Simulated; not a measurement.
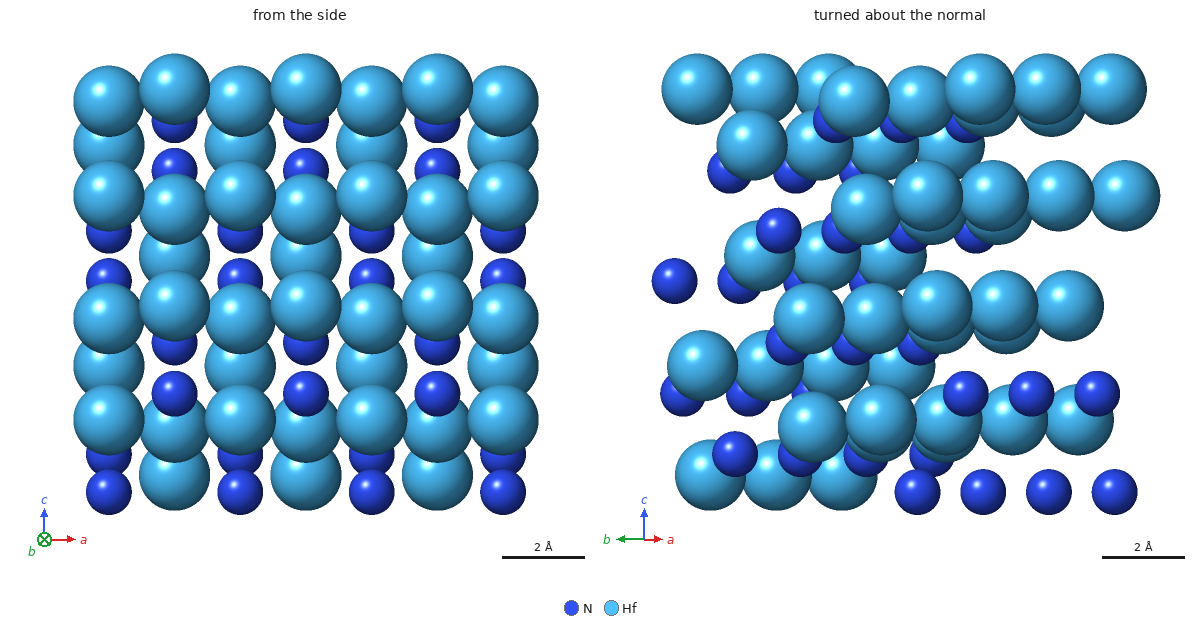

A spheres-only picture of a periodic slab, seen from the side and turned about the normal. The surface normal points up in side views; the vacuum is left out. 3×1 cells are drawn in the plane, with atoms at the edges repeated.

The cell holds 12 Hf, 8 N. The slab was cut from bulk Hf3N2 (R-3m).

How far apart are the outermost atoms along the normal?

About 10 Å from the lowest to the highest atom.

Index the surface.

(0 1 2).

The calculation: unnamed code, DFT PBE, scalar-relativistic, plane waves, PAW, with a cutoff energy of 420 eV, Brillouin-zone sampling on an 11×5×1 mesh, Gaussian smearing of 0.1 eV, no spin polarisation.

How large is the work function at the top and at the bottom?

3.77 eV at the top and 3.68 eV at the bottom.

It goes back to a structure based on an entry of the Materials Project, from which, or from its relaxed cell, a slab was cut. The atoms were relaxed in a fixed cell with DFT PBE, scalar-relativistic, plane waves, PAW.

Time and hardware: a run of the PBE relaxation behind this (20 atoms in its input) took 17 min of wall time on 8 threads of Arm Neoverse N1, with a peak memory of 5.7 GiB. The host was shared, so the time is rough. The program was a development build.
